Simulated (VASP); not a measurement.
This input was run:

POSCAR:
```
NaCrO2
1.0
    1.4954021916      0.8633708579      5.2541103959
   -1.4954021916      0.8633708579      5.2541103959
    0.0000000000     -1.7267417157      5.2541103959
Cr Na O
1 1 2
Direct
    0.0000000000      0.0000000000      0.0000000000
    0.5000000000      0.5000000000      0.5000000000
    0.7328037200      0.7328037200      0.7328037200
    0.2671962800      0.2671962800      0.2671962800
```

INCAR.step1:
```
SYSTEM = NaCrO2
ALGO = Normal
EDIFF = 1E-6
ENCUT = 400
GGA = PE
ISIF = 2
ISMEAR = -1
ISPIN = 2
LASPH = .True.
LCHARG = .True.
LMAXMIX = 4
LORBIT = 11
LREAL = .False.
LWAVE = .False.
MAGMOM = 3 0 0 0
NELM = 100
PREC = Accurate
SIGMA = 0.05
```

KPOINTS.step1:
```
k-points
0
Gamma
  10 10 10
  0 0 0
```

INCAR.step2:
```
SYSTEM = NaCrO2
ALGO = Normal
EDIFF = 1E-6
ENCUT = 400
GGA = PE
ICHARG = 11
ISIF = 2
ISMEAR = 0
ISPIN = 2
LASPH = .True.
LCHARG = .False.
LMAXMIX = 4
LORBIT = 11
LREAL = .False.
LWAVE = .False.
MAGMOM = 3 0 0 0
NELM = 100
PREC = Accurate
SIGMA = 0.05
```

KPOINTS.step2:
```
path GLB1,BZGX,QFP1Z,LP
15
line-mode
reciprocal
 0.0000000000  0.0000000000  0.0000000000  G
 0.5000000000  0.0000000000  0.0000000000  L

 0.5000000000  0.0000000000  0.0000000000  L
 0.5000000000  0.1846680187 -0.1846680187  B1

 0.8153319813  0.5000000000  0.1846680187  B
 0.5000000000  0.5000000000  0.5000000000  Z

 0.5000000000  0.5000000000  0.5000000000  Z
 0.0000000000  0.0000000000  0.0000000000  G

 0.0000000000  0.0000000000  0.0000000000  G
 0.3423340093  0.0000000000 -0.3423340093  X

 0.6576659907  0.3423340093  0.0000000000  Q
 0.5000000000  0.5000000000  0.0000000000  F

 0.5000000000  0.5000000000  0.0000000000  F
 0.6576659907  0.6576659907  0.1846680187  P1

 0.6576659907  0.6576659907  0.1846680187  P1
 0.5000000000  0.5000000000  0.5000000000  Z

 0.5000000000  0.0000000000  0.0000000000  L
 0.8153319813  0.3423340093  0.3423340093  P
```

System: NaCrO2, space group R-3m (No. 166), 4 atoms in the primitive cell.

Computed with VASP 6.6.1: PBE, VASP PAW PBE potentials, release 64 (Cr_pv, Na_pv, O_s), collinear spin, ferromagnetic start, no spin-orbit coupling, 10×10×10 k mesh, 400 eV cutoff.

What does the calculation give for the electronic structure? The path is Γ–L–B1|B–Z–Γ–X|Q–F–P1–Z|L–P.

The bands leave a gap. The gap along this path is 1.34 eV and indirect, from the valence-band top between B and Z to the conduction-band bottom at F; the smallest direct gap within one spin is 1.78 eV, between P1 and Z. The top filled level has spin up and the bottom empty one spin down. The two spin channels differ: the cell has a net moment of 3.0 μB, with spin up in the majority.

The run ends ferromagnetic, with 3.00 μB a cell. A cell with one magnetic atom can't hold antiferromagnetic order, which such compounds often take. LDA, GGA and most meta-GGA functionals understate gaps. The cell is a database's computed one. In reduced coordinates of the cell that was run, L is (0.5, 0, 0), B1 is (0.5, 0.185, −0.185), B is (0.815, 0.5, 0.185), Z is (0.5, 0.5, 0.5), X is (0.342, 0, −0.342), Q is (0.658, 0.342, 0), F is (0.5, 0.5, 0), P1 is (0.658, 0.658, 0.185) and P is (0.815, 0.342, 0.342).

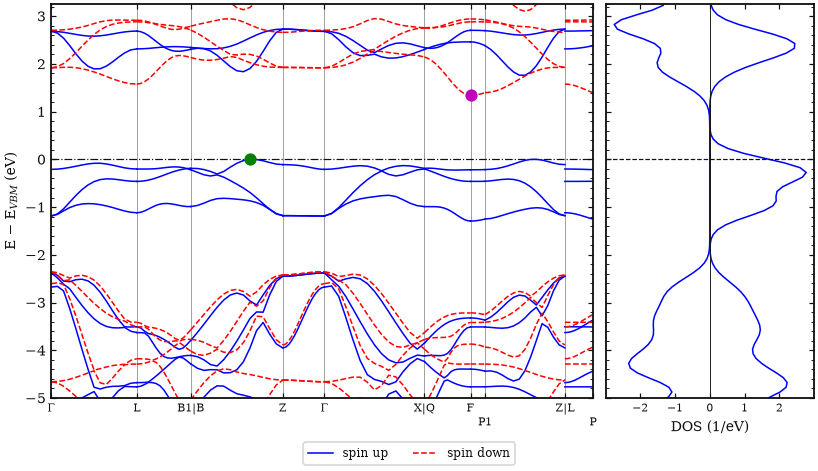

Band structure and density of states. Energies are counted from the top of the valence band. Spin-down states are drawn negative. The DOS curve is built from the levels of the k mesh with Gaussians 0.55 eV wide, which also blur the band edges; ripples of that width can come from the mesh.

The PBE band structure behind this (4 atoms in its input) took 6.2 min (wall time) on one MPI rank of Intel Xeon Platinum 8488C (Sapphire Rapids). Launch command: `mpirun -np 1 vasp_std > vasp.out`. The host was shared with other jobs, which can slow a run.
